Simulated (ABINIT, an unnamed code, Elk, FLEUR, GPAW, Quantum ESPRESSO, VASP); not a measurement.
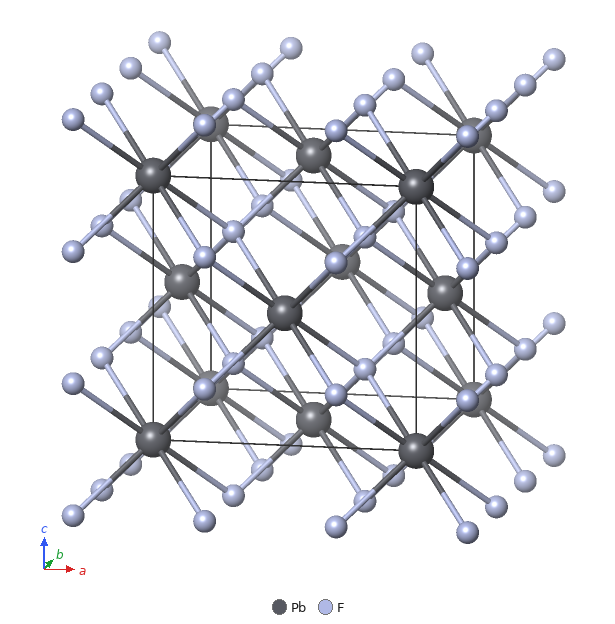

PbF₂, fluorite (CaF₂ type), space group Fm-3m (No. 225), a = 5.927 Å, b = 5.927 Å, c = 5.927 Å, α = 90.00°, β = 90.00°, γ = 90.00° (17.35 Å³/atom). View slightly off an axis, drawn as a ball-and-stick model. The frame is the conventional unit cell; atoms at its boundary are shown with their periodic copies. Outside the box, the atoms bonded to those within are drawn. The cell is a structure as deposited in the Crystallography Open Database.

The cell was scaled uniformly, at fixed shape and fractional positions, in eight programs or potential sets. Alike in all runs: functional PBE; k mesh 8 × 8 × 8 on the run's cell of 3 atoms; occupations fermi-dirac, width 0.05 eV; no spin polarisation; no spin-orbit coupling.

Energies from VASP (PBE potentials, release 64 Pb_d, F):

| volume (Å³/atom) | E − E(lowest point) (meV/atom) |
| --- | --- |
| 16.313 | 41.14 |
| 16.660 | 25.13 |
| 17.007 | 13.49 |
| 17.354 | 5.70 |
| 17.701 | 1.31 |
| 18.048 | 0.00 |
| 18.395 | 1.53 |

**Fit a third-order Birch-Murnaghan equation of state to these points.**

V0 = 18.03 Å³/atom (a0 = 6.003 Å), B0 = 66.6 GPa and B0′ = 4.7. V0 lies 3.9 % above the volume of the cell as given.

The same fit in all programs:

| program | V0 (Å³/atom) | a0 (Å) | B0 (GPa) | B0′ |
| --- | --- | --- | --- | --- |
| VASP (PBE potentials, release 64 Pb_d, F) | 18.03 | 6.003 | 66.6 | 4.7 |
| unnamed-code LAPW (all-electron) | 18.01 | 6.001 | 66.5 | 4.8 |
| unnamed code (unnamed-code PAW soft_1) | 18.01 | 6.001 | 66.8 | 4.7 |
| GPAW (PAW data 1.2.1) | ? | ? | ? | ? |
| Elk (all-electron) | 18.01 | 6.001 | 66.3 | 4.7 |
| ABINIT (JTH PAW PBE v2.0) | 18.01 | 6.001 | 65.7 | 5.2 |
| Quantum ESPRESSO (SSSP 1.3 efficiency) | 18.03 | 6.004 | 66.6 | 4.8 |
| FLEUR (all-electron) | 17.99 | 5.998 | 71.0 | 3.1 |

**Estimate the row of GPAW (PAW data 1.2.1).**

V0 = 17.98 Å³/atom, a0 = 5.997 Å, B0 = 66.5 GPa and B0′ = 4.5. The other rows span 17.99 to 18.03 Å³/atom and 65.7 to 71.0 GPa.

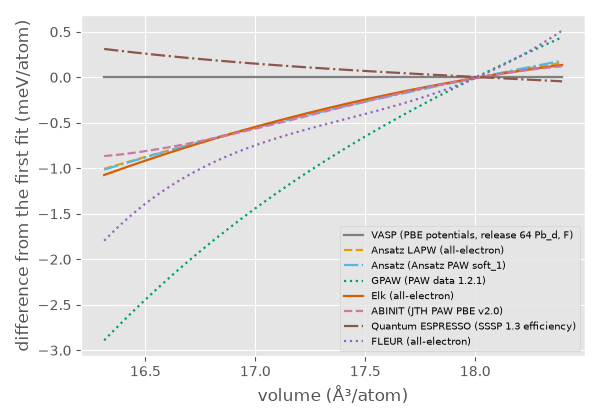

Each fitted curve, counted from its own minimum, less that of VASP (PBE potentials, release 64 Pb_d, F). With one functional throughout, the spread comes from potentials, basis sets and numerical settings; B0′ is uncertain by a few tenths over so narrow a range. That of FLEUR (all-electron) lies further off, for reasons not traced.

Caveat: spin-orbit coupling is left out, which matters for Pb, in volumes and forces too.

Wall times with 3 atoms in the input, where recorded: PBE equation of state in the unnamed code (2 runs), 8 to 44 s each on 1 to 2 threads. The hosts were shared, so the times are rough. The unnamed code was a development build. Quantum ESPRESSO was version 7.5.
